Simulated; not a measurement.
Input structure:

```yaml
crystal:
  lattice:
    - [2.95258, 0.00000, 0.00000]
    - [-1.47629, 2.55701, 0.00000]
    - [0.00000, 0.00000, 13.23845]
  atoms:
    - { symbol: Ti, position: [0.33333, 0.66667, 0.08617] }
    - { symbol: Ti, position: [0.66667, 0.33333, 0.58617] }
    - { symbol: Ti, position: [0.66667, 0.33333, 0.91383] }
    - { symbol: Ti, position: [0.33333, 0.66667, 0.41383] }
    - { symbol: Al, position: [0.33333, 0.66667, 0.75000] }
    - { symbol: Al, position: [0.66667, 0.33333, 0.25000] }
    - { symbol: C, position: [0.00000, 0.00000, 0.00000] }
    - { symbol: C, position: [0.00000, 0.00000, 0.50000] }
```

Describe what this structure looks like.

Answer. The solid is Ti₂AlC. It takes space group P6_3/mmc (No. 194) on a primitive hexagonal lattice. The cell comprises 2 formula units: 4 Ti, 2 Al, 2 C. The coordination, counted out to bonding distance, is Ti 9, Al 6 and C 6. Not all metal-metal contacts are counted.

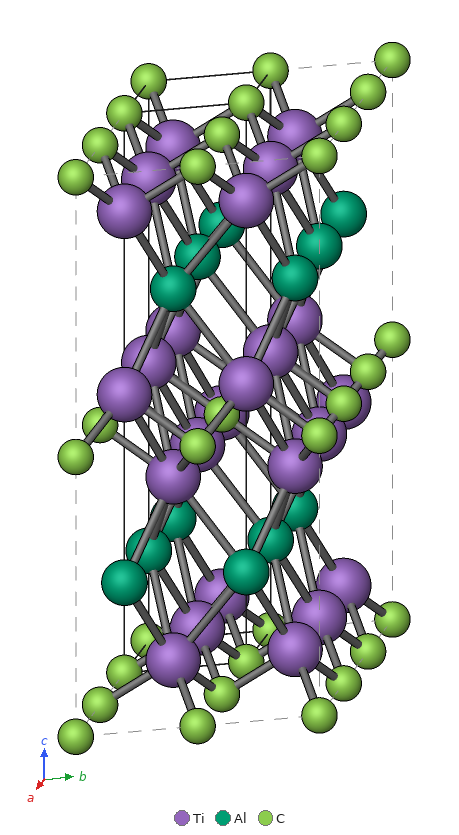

An orthographic ball-and-stick view of the structure, slightly off an axis. One conventional unit cell is drawn solid; the view covers 3×2×1 cells.

The structure comes from a structure listed in the Materials Project. It was relaxed with DFT PBEsol, scalar-relativistic, plane waves, PAW under a constraint or pressure on the cell, so some stress remains.

At this level of theory the run's own cell isn't at rest (compressed, at 15 GPa), so its distances can differ from those at equilibrium, the more so the softer the solid.

Cost: the PBEsol cell relaxation behind this (8 atoms in its input) took 46 s of wall time on 2 threads of Intel Xeon 6975P-C (Granite Rapids), with a peak memory of 0.56 GiB. The command was `dft run input.yaml --threads 2 --pin off --max-ram 6144MiB --backend cpu --events-out ev --progress --plain --runs-dir out`. The host was shared with other jobs. The program was a development build.
